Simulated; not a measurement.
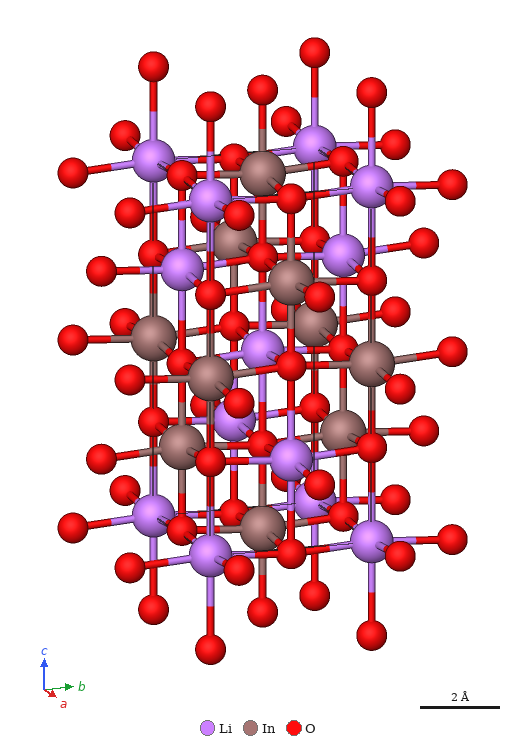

This ball-and-stick model is shown slightly off an axis. Lines trace the edges of the conventional unit cell. A few atoms beyond the faces are included.

Lattice: a = 4.332 Å, b = 4.332 Å, c = 9.285 Å, α = 90.00°, β = 90.00°, γ = 90.00°.

The composition is LiInO$_{2}$.

Question: What kind of lattice is this?

Answer: Body-centred tetragonal.

Question: Space group?

Answer: I4_1/amd (No. 141), with Li on 4a, In on 4b and O on 8e.

Question: What is Li bonded to?

Answer: Six O in a distorted octahedral arrangement at about 2.2 to 2.5 Å.

The structure was taken from a structure listed in the Materials Project. Earlier steps of the study may have refined or changed the cell and positions. It went into a calculation with the program.

At this level of theory the cell isn't at rest (compressed, at 5 GPa), so its distances can differ from those at equilibrium, the more so the softer the solid.

The PBE single point behind this (8 atoms in its input) took 12 s on one thread of Intel Xeon at 2.5 GHz (Skylake/Cascade Lake), with a peak memory of 0.43 GiB. The host was shared, and the program was a development build.
